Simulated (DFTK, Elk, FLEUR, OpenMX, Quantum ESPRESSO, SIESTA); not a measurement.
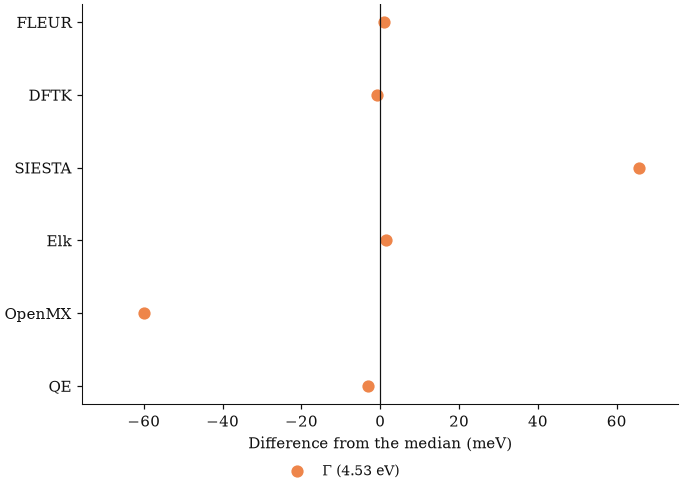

Lowest conduction level at Γ, counted from the valence-band top at Γ, for rocksalt RbBr, space group Fm-3m, 2 atoms in the primitive cell, volume scaled by a factor 0.94; cubic a = 6.714 Å. Six programs ran PBE (no spin polarisation, no spin-orbit coupling) on the same cell and 7×7×7 k mesh. The plot shows each result less the median of the plane-wave and all-electron runs, which the legend gives.

Q: How well do the programs agree?

A: The plane-wave and all-electron programs (Elk, FLEUR, DFTK and Quantum ESPRESSO) agree within 5 meV at this point. OpenMX departs by −60 meV (at Γ) and SIESTA departs by +66 meV (at Γ).

| program | kind | valence electrons | Γ (eV) |
| --- | --- | --- | --- |
| Quantum ESPRESSO | plane waves | 16 | 4.526 |
| OpenMX | local basis | 16 | 4.469 |
| Elk | all-electron | – | 4.530 |
| SIESTA | local basis | 16 | 4.594 |
| DFTK | plane waves | 16 | 4.528 |
| FLEUR | all-electron | – | 4.530 |

Settings. SSSP 1.3 efficiency PBE, 816 eV cutoff, Fermi-Dirac smearing of 0.05 eV (Quantum ESPRESSO 7.5). OpenMX 2013 PBE set, Rb11.0-s3p2d2, Br7.0-s3p2d2, fixed grid of 42 × 42 × 42 points, Fermi-Dirac smearing of 0.05 eV (OpenMX). all-electron APW+lo, Fermi-Dirac smearing of 0.05 eV (Elk). PseudoDojo 0.4 standard (PBE files), Fermi-Dirac smearing of 0.05 eV (SIESTA). dojo.nc.sr.pbe.v0_4_1.standard.upf (PBE), 789 eV cutoff, Fermi-Dirac smearing of 0.05 eV (DFTK 0.8.2). all-electron, Fermi-Dirac smearing of 0.05 eV (FLEUR MaX-R8.1 (later development tree)).

Spin-orbit coupling is left out, which matters for Br. LDA, GGA and most meta-GGA functionals understate gaps. OpenMX and SIESTA: the basis of atomic orbitals isn't converged, which shifts gaps and empty levels.

Wall time with 2 atoms in the input: PBE single point in Quantum ESPRESSO, 28 s on one thread. The hosts were shared with other jobs, which can slow a run.
